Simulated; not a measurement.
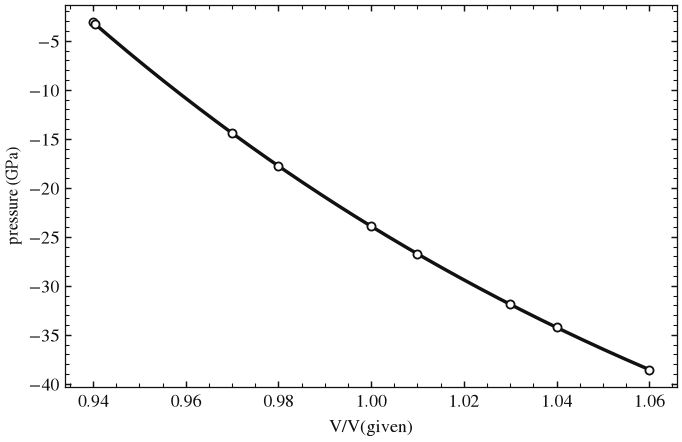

The plot gives the computed pressure against V/V(given).

Calculation: periodic Kohn-Sham DFT of a crystal at fixed atoms, scaled to the stated factor times the given cell; pressure positive in compression, energy less spherical unpolarised free atoms. Level: LDA.

### For which of these solids was it computed?
A. Pd, Fm-3m (No. 225), 14.7 Å³/atom
B. BaO, Fm-3m (No. 225), 20.8 Å³/atom
C. Re, Fm-3m (No. 225), 15.4 Å³/atom

C, Re: pressure from −38.5 GPa to −3.1 GPa. The others give: BaO, pressure from −6.534 GPa to 2.330 GPa; Pd, pressure from −14.5 GPa to 5.5 GPa.

For BaO, limits of the calculation: PAW files made with PBE; no spin-orbit coupling on heavy atoms.

For Re, limits of the calculation: PAW files made with PBE; cell far from its zero-pressure volume; no spin-orbit coupling on heavy atoms; the volumes run don't bracket the minimum of the energy, so any equilibrium value is extrapolated.

Time and hardware: 21 timed runs behind this took 1.3 to 8.1 s of wall time each (median 2.6 s), on one thread of various Arm Neoverse and Intel Xeon processors. The hosts were shared with other jobs. The program was a development build.
